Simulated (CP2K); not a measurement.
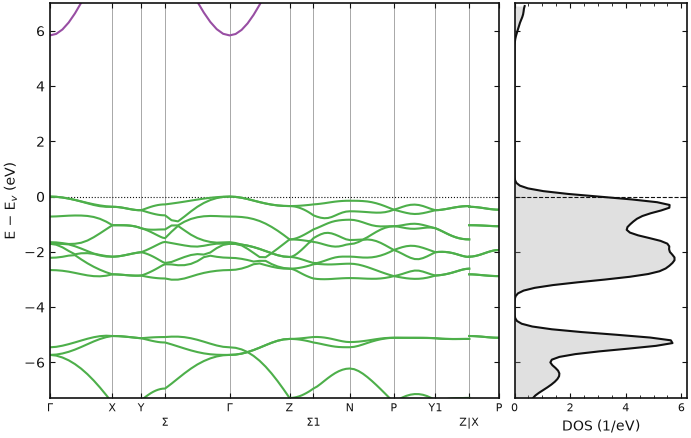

Band structure and density of states. Energies are counted from the top of the valence band. The DOS curve is built from the levels of the k mesh with Gaussians 0.55 eV wide, which also blur the band edges; ripples of that width can come from the mesh.

**Which Bravais lattice do the labels of the path belong to?**

A body-centred tetragonal lattice: the path Γ–X–Y–Σ–Γ–Z–Σ1–N–P–Y1–Z|X–P runs through the special points of its Brillouin zone.

System: SiO$_{2}$, space group I-42d, 6 atoms in the primitive cell.

```cif
data_structure
_symmetry_space_group_name_H-M 'I-42d'
_symmetry_Int_Tables_number 122
_cell_length_a 4.9546
_cell_length_b 4.9546
_cell_length_c 7.3113
_cell_angle_alpha 90.000
_cell_angle_beta 90.000
_cell_angle_gamma 90.000
_cell_volume 179.48
loop_
_atom_site_label
_atom_site_type_symbol
_atom_site_symmetry_multiplicity
_atom_site_Wyckoff_symbol
_atom_site_fract_x
_atom_site_fract_y
_atom_site_fract_z
_atom_site_occupancy
Si1 Si 4 a 0.00000 0.50000 0.25000 1
O1 O 8 d 0.75000 0.59679 0.37500 1
```

Computed with CP2K 2026.2: PBEsol, POTENTIAL_UZH Si GTH-PBE-q4, O GTH-PBE-q6; TZVP-MOLOPT-PBE-GTH basis, no spin polarisation, no spin-orbit coupling, 8×8×8 k mesh.

**Metal, semiconductor or insulator, and what is the gap?**

An insulator. The gap along this path is 5.83 eV and direct: both edges lie at Γ.

**How many bands meet at the valence-band top?**

Two bands meet at the valence-band top at Γ: it is doubly degenerate (spin aside).

The potentials were made for another functional. The basis of atomic orbitals isn't converged, which shifts gaps and empty levels. LDA, GGA and most meta-GGA functionals understate gaps. The cell is at 4 GPa in this functional and basis. The usual form of SiO2 is α-quartz. In reduced coordinates of the cell that was run, X is (0, 0, 0.5), Y is (−0.23, 0.23, 0.5), Σ is (−0.365, 0.365, 0.365), Z is (0.5, 0.5, −0.5), Σ1 is (0.365, 0.635, −0.365), N is (0, 0.5, 0), P is (0.25, 0.25, 0.25) and Y1 is (0.5, 0.5, −0.23).

Time and hardware: the PBEsol band structure behind this (6 atoms in its input) took 25 s (wall time) on 4 MPI ranks of Arm Neoverse V2. Command: `OMP_NUM_THREADS=1 mpirun -n 4 cp2k.psmp -i sio2_bands.inp -o sio2_bands.out`. The host was shared with other jobs, which can slow a run.
